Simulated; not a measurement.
**Geometry relaxation, with input and output: InAs (part 3 of 3)**

InAs (interface cell, 24 atoms in the cell); DFT PBE, scalar-relativistic, plane waves, PAW, no spin polarisation; cutoff 420 eV, 12×12×1 k-mesh, Gaussian smearing of 0.1 eV. The structure derives from an entry of the Crystallography Open Database. It belongs to a series of runs on one base structure; here: symmetric tilt boundary Sigma 3 (1 1 1), mirror between the next planes, shift [0, 0].

Geometry of the input (Å; fractional positions):
```
4.3744  0.0000  0.0000
-2.1872  3.7883  0.0000
0.0000  0.0000  42.8601
As 0.6667  0.3333  0.0522
In 0.3333  0.6667  0.0313
In 0.6667  0.3333  0.1147
As 0.0000  0.0000  0.1355
In 0.0000  0.0000  0.1980
As 0.6667  0.3333  0.3022
As 0.3333  0.6667  0.2188
In 0.3333  0.6667  0.2813
In 0.6667  0.3333  0.3647
As 0.0000  0.0000  0.3855
In 0.0000  0.0000  0.4480
As 0.3333  0.6667  0.4688
As 0.6667  0.3333  0.9478
In 0.3333  0.6667  0.9687
In 0.6667  0.3333  0.8853
As 0.0000  0.0000  0.8645
In 0.0000  0.0000  0.8020
As 0.6667  0.3333  0.6978
As 0.3333  0.6667  0.7812
In 0.3333  0.6667  0.7187
In 0.6667  0.3333  0.6353
As 0.0000  0.0000  0.6145
In 0.0000  0.0000  0.5520
As 0.3333  0.6667  0.5312
```

### File populations.tsv
```
# site	symbol	l	j	q
# orbitals = lowdin
# n_electrons = 336.000000
# spilling = 0.001309
0	As	0_4S	-	1.564459
0	As	1_4P	-	3.656777
0	As	2_3D	-	9.997919
1	In	0_5S	-	1.150901
1	In	1_5P	-	1.694567
1	In	2_4D	-	9.983843
2	In	0_5S	-	1.125216
2	In	1_5P	-	1.608409
2	In	2_4D	-	9.984578
3	As	0_4S	-	1.564104
3	As	1_4P	-	3.680482
3	As	2_3D	-	9.997807
4	In	0_5S	-	1.120812
4	In	1_5P	-	1.614069
4	In	2_4D	-	9.984720
5	As	0_4S	-	1.563416
5	As	1_4P	-	3.685095
5	As	2_3D	-	9.997798
6	As	0_4S	-	1.562666
6	As	1_4P	-	3.684746
6	As	2_3D	-	9.997793
7	In	0_5S	-	1.121534
7	In	1_5P	-	1.613885
7	In	2_4D	-	9.984792
8	In	0_5S	-	1.128425
8	In	1_5P	-	1.610570
8	In	2_4D	-	9.984841
9	As	0_4S	-	1.566661
9	As	1_4P	-	3.679190
9	As	2_3D	-	9.997801
10	In	0_5S	-	1.134224
10	In	1_5P	-	1.640312
10	In	2_4D	-	9.983893
11	As	0_4S	-	1.594627
11	As	1_4P	-	3.520953
11	As	2_3D	-	9.998123
12	As	0_4S	-	1.564459
12	As	1_4P	-	3.656777
12	As	2_3D	-	9.997919
13	In	0_5S	-	1.150901
13	In	1_5P	-	1.694567
13	In	2_4D	-	9.983843
14	In	0_5S	-	1.125216
14	In	1_5P	-	1.608409
14	In	2_4D	-	9.984578
15	As	0_4S	-	1.564104
15	As	1_4P	-	3.680482
15	As	2_3D	-	9.997807
16	In	0_5S	-	1.120812
16	In	1_5P	-	1.614069
16	In	2_4D	-	9.984720
17	As	0_4S	-	1.563416
17	As	1_4P	-	3.685095
17	As	2_3D	-	9.997798
18	As	0_4S	-	1.562666
18	As	1_4P	-	3.684746
18	As	2_3D	-	9.997793
19	In	0_5S	-	1.121534
19	In	1_5P	-	1.613885
19	In	2_4D	-	9.984792
20	In	0_5S	-	1.128425
20	In	1_5P	-	1.610570
20	In	2_4D	-	9.984841
21	As	0_4S	-	1.566661
21	As	1_4P	-	3.679190
21	As	2_3D	-	9.997801
22	In	0_5S	-	1.134224
22	In	1_5P	-	1.640312
22	In	2_4D	-	9.983893
23	As	0_4S	-	1.594627
23	As	1_4P	-	3.520953
23	As	2_3D	-	9.998123
```

### Trajectory as extended XYZ (Å, eV, eV/Å), 6 frames, from step=1 to step=6
```
24
Lattice="4.3744 0.0000 0.0000 -2.1872 3.7883 0.0000 0.0000 0.0000 42.8601" Properties=species:S:1:pos:R:3:forces:R:3 step=1 energy=-125452.45780 pressure_GPa=0.38
As    2.1872    1.2628    2.2359    0.0000   0.0000   0.3130
In    0.0000    2.5256    1.3430    0.0000   0.0000   0.8727
In    2.1872    1.2628    4.9146    0.0000   0.0000  -0.1331
As    0.0000    0.0000    5.8075    0.0000   0.0000   0.1186
In    0.0000    0.0000    8.4863    0.0000   0.0000  -0.1299
As    2.1872    1.2628   12.9509    0.0000   0.0000   0.1383
As    0.0000    2.5256    9.3792    0.0000   0.0000   0.1298
In    0.0000    2.5256   12.0580    0.0000   0.0000  -0.1428
In    2.1872    1.2628   15.6297    0.0000   0.0000  -0.1635
As    0.0000    0.0000   16.5226    0.0000   0.0000   0.1945
In    0.0000    0.0000   19.2013    0.0000   0.0000  -0.0504
As    0.0000    2.5256   20.0943    0.0000   0.0000   0.6522
As    2.1872    1.2628   40.6243    0.0000   0.0000  -0.3130
In    0.0000    2.5256   41.5172    0.0000   0.0000  -0.8727
In    2.1872    1.2628   37.9455    0.0000   0.0000   0.1331
As    0.0000    0.0000   37.0526    0.0000   0.0000  -0.1186
In    0.0000    0.0000   34.3738    0.0000   0.0000   0.1299
As    2.1872    1.2628   29.9092    0.0000   0.0000  -0.1383
As    0.0000    2.5256   33.4809    0.0000   0.0000  -0.1298
In    0.0000    2.5256   30.8021    0.0000   0.0000   0.1428
In    2.1872    1.2628   27.2305    0.0000   0.0000   0.1635
As    0.0000    0.0000   26.3376    0.0000   0.0000  -0.1945
In    0.0000    0.0000   23.6588    0.0000   0.0000   0.0504
As    0.0000    2.5256   22.7659    0.0000   0.0000  -0.6522
24
Lattice="4.3744 0.0000 0.0000 -2.1872 3.7883 0.0000 0.0000 0.0000 43.0990" Properties=species:S:1:pos:R:3:forces:R:3 step=2 energy=-125452.54719 pressure_GPa=0.25
As    2.1872    1.2628    2.4403    0.0000   0.0000  -0.3257
In    0.0000    2.5256    1.5213    0.0000   0.0000  -0.5440
In    2.1872    1.2628    5.0400    0.0000   0.0000   0.2207
As    0.0000    0.0000    5.9210    0.0000   0.0000   0.0379
In    0.0000    0.0000    8.5583    0.0000   0.0000   0.1317
As    2.1872    1.2628   13.0730    0.0000   0.0000  -0.0346
As    0.0000    2.5256    9.4786    0.0000   0.0000  -0.0228
In    0.0000    2.5256   12.1287    0.0000   0.0000   0.1247
In    2.1872    1.2628   15.7342    0.0000   0.0000   0.1636
As    0.0000    0.0000   16.7160    0.0000   0.0000  -0.0702
In    0.0000    0.0000   19.3855    0.0000   0.0000  -0.0455
As    0.0000    2.5256   20.3209    0.0000   0.0000  -0.3694
As    2.1872    1.2628   40.6587    0.0000   0.0000   0.3257
In    0.0000    2.5256   41.5777    0.0000   0.0000   0.5440
In    2.1872    1.2628   38.0591    0.0000   0.0000  -0.2207
As    0.0000    0.0000   37.1780    0.0000   0.0000  -0.0379
In    0.0000    0.0000   34.5407    0.0000   0.0000  -0.1317
As    2.1872    1.2628   30.0261    0.0000   0.0000   0.0346
As    0.0000    2.5256   33.6204    0.0000   0.0000   0.0228
In    0.0000    2.5256   30.9704    0.0000   0.0000  -0.1247
In    2.1872    1.2628   27.3648    0.0000   0.0000  -0.1636
As    0.0000    0.0000   26.3831    0.0000   0.0000   0.0702
In    0.0000    0.0000   23.7135    0.0000   0.0000   0.0455
As    0.0000    2.5256   22.7782    0.0000   0.0000   0.3694
24
Lattice="4.3744 0.0000 0.0000 -2.1872 3.7883 0.0000 0.0000 0.0000 42.9955" Properties=species:S:1:pos:R:3:forces:R:3 step=3 energy=-125452.64103 pressure_GPa=0.25
As    2.1872    1.2628    2.3928    0.0000   0.0000  -0.0576
In    0.0000    2.5256    1.4631    0.0000   0.0000  -0.1829
In    2.1872    1.2628    5.0374    0.0000   0.0000   0.0516
As    0.0000    0.0000    5.9458    0.0000   0.0000   0.0055
In    0.0000    0.0000    8.6016    0.0000   0.0000   0.0010
As    2.1872    1.2628   13.0872    0.0000   0.0000   0.0323
As    0.0000    2.5256    9.5128    0.0000   0.0000   0.0216
In    0.0000    2.5256   12.1713    0.0000   0.0000  -0.0112
In    2.1872    1.2628   15.7484    0.0000   0.0000  -0.0270
As    0.0000    0.0000   16.6722    0.0000   0.0000   0.0534
In    0.0000    0.0000   19.3309    0.0000   0.0000  -0.0289
As    0.0000    2.5256   20.2341    0.0000   0.0000   0.1468
As    2.1872    1.2628   40.6028    0.0000   0.0000   0.0576
In    0.0000    2.5256   41.5325    0.0000   0.0000   0.1829
In    2.1872    1.2628   37.9581    0.0000   0.0000  -0.0516
As    0.0000    0.0000   37.0497    0.0000   0.0000  -0.0055
In    0.0000    0.0000   34.3939    0.0000   0.0000  -0.0010
As    2.1872    1.2628   29.9083    0.0000   0.0000  -0.0323
As    0.0000    2.5256   33.4827    0.0000   0.0000  -0.0216
In    0.0000    2.5256   30.8242    0.0000   0.0000   0.0112
In    2.1872    1.2628   27.2471    0.0000   0.0000   0.0270
As    0.0000    0.0000   26.3233    0.0000   0.0000  -0.0534
In    0.0000    0.0000   23.6647    0.0000   0.0000   0.0289
As    0.0000    2.5256   22.7615    0.0000   0.0000  -0.1468
24
Lattice="4.3744 0.0000 0.0000 -2.1872 3.7883 0.0000 0.0000 0.0000 42.9428" Properties=species:S:1:pos:R:3:forces:R:3 step=4 energy=-125452.64959 pressure_GPa=0.30
As    2.1872    1.2628    2.3738    0.0000   0.0000   0.0116
In    0.0000    2.5256    1.4379    0.0000   0.0000   0.0061
In    2.1872    1.2628    5.0304    0.0000   0.0000   0.0001
As    0.0000    0.0000    5.9452    0.0000   0.0000   0.0000
In    0.0000    0.0000    8.6039    0.0000   0.0000  -0.0088
As    2.1872    1.2628   13.0937    0.0000   0.0000   0.0162
As    0.0000    2.5256    9.5188    0.0000   0.0000   0.0100
In    0.0000    2.5256   12.1768    0.0000   0.0000  -0.0133
In    2.1872    1.2628   15.7512    0.0000   0.0000  -0.0187
As    0.0000    0.0000   16.6747    0.0000   0.0000   0.0198
In    0.0000    0.0000   19.3255    0.0000   0.0000  -0.0323
As    0.0000    2.5256   20.2215    0.0000   0.0000   0.0266
As    2.1872    1.2628   40.5691    0.0000   0.0000  -0.0116
In    0.0000    2.5256   41.5049    0.0000   0.0000  -0.0061
In    2.1872    1.2628   37.9124    0.0000   0.0000  -0.0001
As    0.0000    0.0000   36.9976    0.0000   0.0000   0.0000
In    0.0000    0.0000   34.3389    0.0000   0.0000   0.0088
As    2.1872    1.2628   29.8491    0.0000   0.0000  -0.0162
As    0.0000    2.5256   33.4240    0.0000   0.0000  -0.0100
In    0.0000    2.5256   30.7660    0.0000   0.0000   0.0133
In    2.1872    1.2628   27.1916    0.0000   0.0000   0.0187
As    0.0000    0.0000   26.2682    0.0000   0.0000  -0.0198
In    0.0000    0.0000   23.6173    0.0000   0.0000   0.0323
As    0.0000    2.5256   22.7214    0.0000   0.0000  -0.0266
24
Lattice="4.3744 0.0000 0.0000 -2.1872 3.7883 0.0000 0.0000 0.0000 42.9400" Properties=species:S:1:pos:R:3:forces:R:3 step=5 energy=-125452.64988 pressure_GPa=0.31
As    2.1872    1.2628    2.3762    0.0000   0.0000   0.0026
In    0.0000    2.5256    1.4391    0.0000   0.0000  -0.0001
In    2.1872    1.2628    5.0319    0.0000   0.0000  -0.0039
As    0.0000    0.0000    5.9448    0.0000   0.0000   0.0018
In    0.0000    0.0000    8.6022    0.0000   0.0000  -0.0024
As    2.1872    1.2628   13.0918    0.0000   0.0000   0.0034
As    0.0000    2.5256    9.5175    0.0000   0.0000   0.0026
In    0.0000    2.5256   12.1739    0.0000   0.0000  -0.0034
In    2.1872    1.2628   15.7470    0.0000   0.0000  -0.0046
As    0.0000    0.0000   16.6719    0.0000   0.0000   0.0054
In    0.0000    0.0000   19.3203    0.0000   0.0000  -0.0036
As    0.0000    2.5256   20.2214    0.0000   0.0000  -0.0014
As    2.1872    1.2628   40.5639    0.0000   0.0000  -0.0026
In    0.0000    2.5256   41.5009    0.0000   0.0000   0.0001
In    2.1872    1.2628   37.9082    0.0000   0.0000   0.0039
As    0.0000    0.0000   36.9952    0.0000   0.0000  -0.0018
In    0.0000    0.0000   34.3378    0.0000   0.0000   0.0024
As    2.1872    1.2628   29.8483    0.0000   0.0000  -0.0034
As    0.0000    2.5256   33.4225    0.0000   0.0000  -0.0026
In    0.0000    2.5256   30.7662    0.0000   0.0000   0.0034
In    2.1872    1.2628   27.1930    0.0000   0.0000   0.0046
As    0.0000    0.0000   26.2681    0.0000   0.0000  -0.0054
In    0.0000    0.0000   23.6198    0.0000   0.0000   0.0036
As    0.0000    2.5256   22.7187    0.0000   0.0000   0.0014
24
Lattice="4.3744 0.0000 0.0000 -2.1872 3.7883 0.0000 0.0000 0.0000 42.9400" Properties=species:S:1:pos:R:3:forces:R:3 step=6 energy=-125452.65013 pressure_GPa=0.31
As    2.1872    1.2628    2.3762    0.0000   0.0000   0.0026
In    0.0000    2.5256    1.4391    0.0000   0.0000  -0.0001
In    2.1872    1.2628    5.0319    0.0000   0.0000  -0.0039
As    0.0000    0.0000    5.9448    0.0000   0.0000   0.0018
In    0.0000    0.0000    8.6022    0.0000   0.0000  -0.0024
As    2.1872    1.2628   13.0918    0.0000   0.0000   0.0034
As    0.0000    2.5256    9.5175    0.0000   0.0000   0.0026
In    0.0000    2.5256   12.1739    0.0000   0.0000  -0.0034
In    2.1872    1.2628   15.7470    0.0000   0.0000  -0.0046
As    0.0000    0.0000   16.6719    0.0000   0.0000   0.0054
In    0.0000    0.0000   19.3203    0.0000   0.0000  -0.0036
As    0.0000    2.5256   20.2214    0.0000   0.0000  -0.0014
As    2.1872    1.2628   40.5639    0.0000   0.0000  -0.0026
In    0.0000    2.5256   41.5009    0.0000   0.0000   0.0001
In    2.1872    1.2628   37.9082    0.0000   0.0000   0.0039
As    0.0000    0.0000   36.9952    0.0000   0.0000  -0.0018
In    0.0000    0.0000   34.3378    0.0000   0.0000   0.0024
As    2.1872    1.2628   29.8483    0.0000   0.0000  -0.0034
As    0.0000    2.5256   33.4225    0.0000   0.0000  -0.0026
In    0.0000    2.5256   30.7662    0.0000   0.0000   0.0034
In    2.1872    1.2628   27.1930    0.0000   0.0000   0.0046
As    0.0000    0.0000   26.2681    0.0000   0.0000  -0.0054
In    0.0000    0.0000   23.6198    0.0000   0.0000   0.0036
As    0.0000    2.5256   22.7187    0.0000   0.0000   0.0014
```

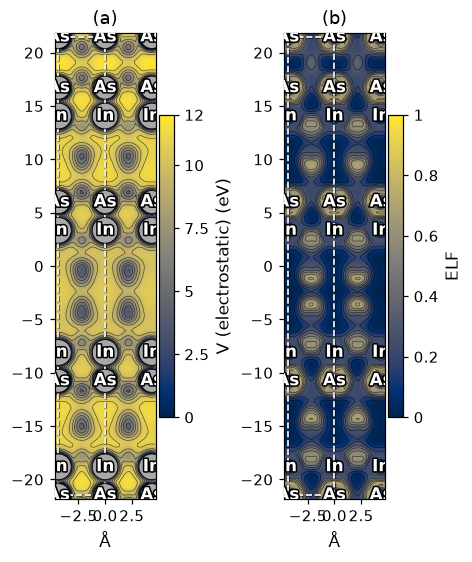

*(a) electrostatic potential (local pseudopotential plus Hartree) felt by an electron; (b) ELF on the (010) plane of the calculation cell. Grey discs, where drawn, cover atomic cores.*

Atoms in the plane: As and In. In–As (2.66 Å): the ELF is about 0.55 at the midpoint. Outside the cores the potential energy rises away from the atoms and is highest about 2.3 Å from the nearest atoms; outside the discs it spans about 11 eV, and its zero is arbitrary. The plotted fields are those of the smooth pseudo-waves, so they aren't physical inside the PAW spheres.

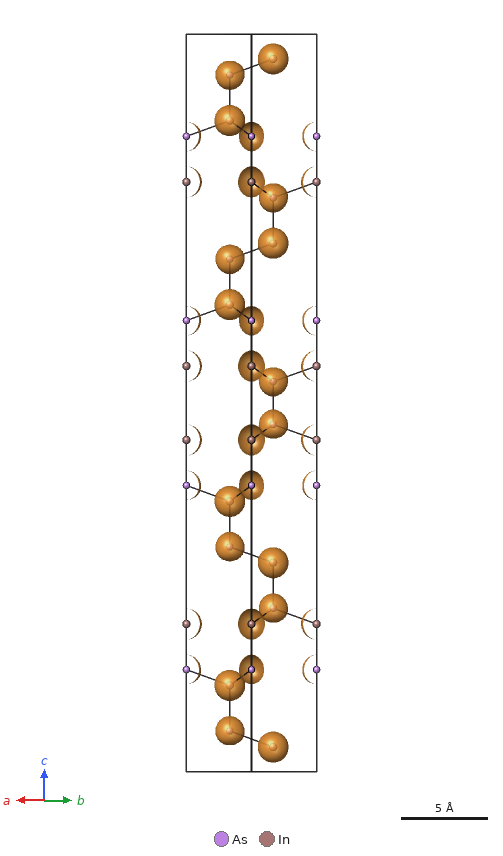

*Isosurface of the valence electron density at 0.8 e/Å³ (orange), seen along [110]. Sticks mark near contacts. The outline is the calculation cell.*

At this value the density breaks into separate islands; it holds about 70 % of the electrons treated as valence (semicore included). It is pinched off along the As–As (2.50 Å), In–As (2.65 Å), In–In (2.88 Å) and In–As (2.69 Å) contacts. On the grid the lowest density along these lines, outside the cores, is 0.51 e/Å³ (As–As, 2.50 Å), 0.4 e/Å³ (In–As, 2.65 Å), 0.29 e/Å³ (In–In, 2.88 Å) and 0.37 e/Å³ (In–As, 2.69 Å).

Run time: a run of the PBE cell relaxation behind this (24 atoms in its input) took 11 min of wall time on 2 threads of Intel Xeon 6975P-C (Granite Rapids), with a peak memory of 2.9 GiB. Launch command: `dft run input.yaml --threads 2 --pin off --max-ram 5120MiB --backend cpu --events-out ev --progress --plain --runs-dir out`. The host was shared, so the time is rough. The program was a development build.
